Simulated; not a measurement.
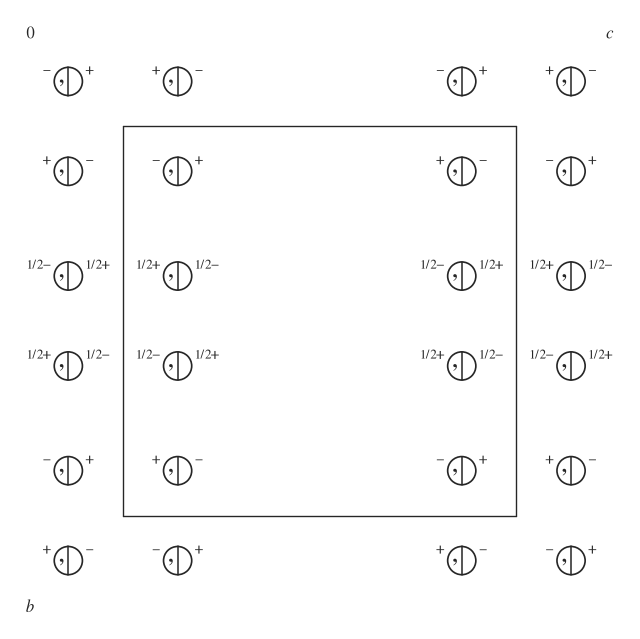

General positions of a space group, projected down a, computed from the operations of a computed or model structure of composition TiNb.

A circle is a general position, a comma marks the mirror image, + and − with a fraction give the height (along the projection axis: ½+ is ½ plus the coordinate, − is its negative), and a split circle stands for two positions above each other.

**Which space group is it?**

No. 65, Cmmm; C-centred orthorhombic, point group mmm, 16 general positions a cell.

**Write the general positions (in any order).**

For each centring vector (0, 0, 0), (1/2, 1/2, 0):
x, y, z; −x, −y, −z; −x, −y, z; x, y, −z; x, −y, −z; −x, y, z; −x, y, −z; x, −y, z

A run of the r2SCAN cell relaxation behind this took 5.6 min of wall time on one thread of Arm Neoverse N1. Shared host; development build.
